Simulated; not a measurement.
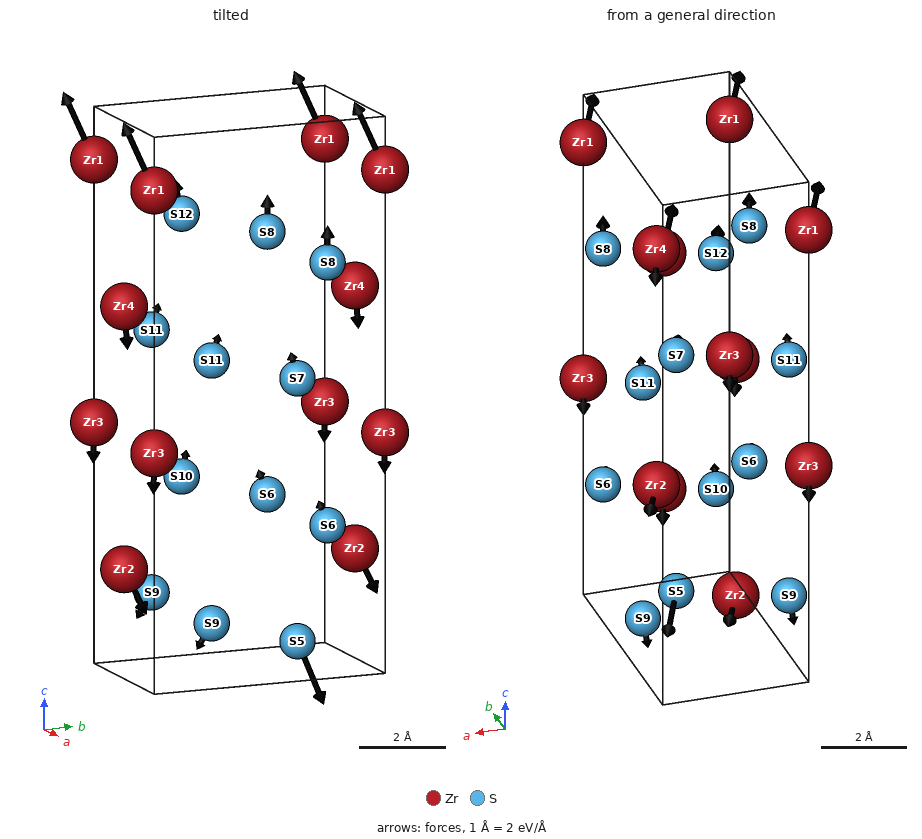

Structure drawing (spheres-only), viewed slightly off an axis and from a general direction. The frame is the simulation cell; atoms at its boundary are shown with their periodic copies. The arrows are the computed forces on the atoms.

System: ZrS₂. Setup: DFT PBE+D3(BJ), scalar-relativistic, plane waves, PAW; wavefunction cutoff 420 eV, Brillouin-zone sampling on a 7×5×2 mesh, Gaussian smearing of 0.05 eV, no spin polarisation.

Question: Could this be the end point of a relaxation?

Answer: No. The atoms still feel forces of up to about 2.7 eV/Å, far above a usual threshold of 0.01 to 0.03 eV/Å.

The structure was taken from a structure as deposited in the Crystallography Open Database. The crystal was then opened or pressed together across a cut. It was run through an electronic-structure code as a DFT input.

Time and hardware: the PBE+D3(BJ) single point behind this (12 atoms in its input) took 13 s of wall time on 2 threads of Intel Xeon 6975P-C (Granite Rapids), with a peak memory of 0.72 GiB. The host was shared, and the program was a development build.
